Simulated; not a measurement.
System: Ga.

The calculation's input:

```
crystal:
  lattice:
    - [0.0, 2.118343422, 2.118343422]
    - [2.118343422, 0.0, 2.118343422]
    - [2.118343422, 2.118343422, 0.0]
  atoms:
    - { symbol: Ga, position: [0.0, 0.0, 0.0] }
basis:
  ecutwfc: 420
kpoints:
  mp_grid: { grid: [18, 18, 18] }
hamiltonian:
  xc: pbe
scf:
  occupations: { method: gaussian, width: 0.1 }
output:
  forces: true
  stress: true
  eigenvalues: true
  write_density: true
  write_potential: true
  elf: true
  volumetric_format: npy
relax:
  adjacent_minimum: "off"
  f_tol: 0.01
  max_steps: 60
  cell: { stress_tol: 0.1 }
```

Launched as:

```sh
dft run input.yaml --threads 1 --pin off --max-ram 2560MiB --backend cpu --events-out ev --progress --plain --runs-dir out
```

Below, planes, directions and counts refer to the conventional cell (a = 4.24 Å, b = 4.24 Å, c = 4.24 Å, α = 90.00°, β = 90.00°, γ = 90.00°).

The fields are those of the relaxed geometry.

Space group Fm-3m; a cell that goes back to a database of computed crystals (as listed there, or changed since), not necessarily the ambient phase; computed without spin polarisation.

Computed with DFT PBE, scalar-relativistic, plane waves, PAW.

Predict the valence pseudo-density and electron localisation function between the atoms.

Answer. Ga–Ga (3.00 Å): the density is about 0.17 e/Å³ at the midpoint; the ELF is about 0.30 at the midpoint; no localised pair shows between them.

Metal or insulator at this level of theory?

Answer. It is metallic or semimetallic at this level of theory: no gap opens.

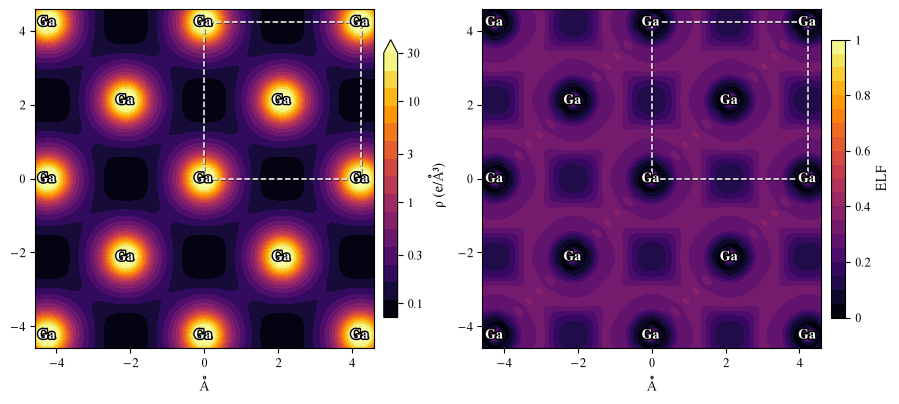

Computed valence pseudo-density and electron localisation function on the (100) plane of the conventional cell, in this order. 

Time and hardware: the PBE cell relaxation behind this took 5.7 s of wall time on one thread of Arm Neoverse V2, with a peak memory of 0.33 GiB. The host was shared with other jobs. The program was a development build.
